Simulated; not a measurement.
```
CELL_PARAMETERS angstrom
4.43800 0.00000 0.00000
0.00000 4.43800 0.00000
0.00000 0.00000 4.43800
ATOMIC_POSITIONS crystal
Co 0.14000 0.14000 0.14000
Co 0.36000 0.86000 0.64000
Co 0.64000 0.36000 0.86000
Co 0.86000 0.64000 0.36000
Si 0.84300 0.84300 0.84300
Si 0.65700 0.15700 0.34300
Si 0.34300 0.65700 0.15700
Si 0.15700 0.34300 0.65700
```

Space group P2_13; spin-polarised.

Method: DFT PBE, scalar-relativistic, plane waves, PAW.

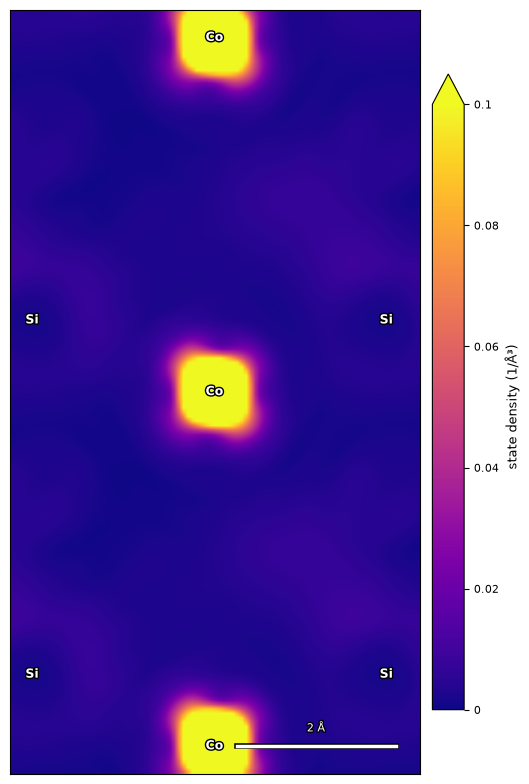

CoSi. Density of the Kohn–Sham states from 0.0 to +1.2 eV about the Fermi level (the empty states just over the Fermi level), scaled to one electron a cell: a map on the (010) plane of the conventional cell.

The plotted fields are those of the smooth pseudo-waves, so they aren't physical inside the PAW spheres.

**Describe these states.**

Löwdin projections on the PAW files' atomic orbitals give Co 3d (70 %) and Si 3p (25 %).
In space (atomic cells sized by Bader volumes) the density divides as Co about 80 % and Si about 20 %.
It nearly vanishes midway along the shortest Co–Co contact.
Little of the density lies between the atoms' surroundings.

Of two timed runs behind this (inputs of 8 atoms), the shorter took 62 s of wall time and the longer 2.1 min, on 2 threads of Intel Xeon Platinum 8259CL (Skylake/Cascade Lake). Launch command: `dft run input.yaml --threads 2 --pin off --max-ram 4096MiB --backend cpu --events-out ev --progress --plain --runs-dir out`. The hosts were shared, and the program was a development build.
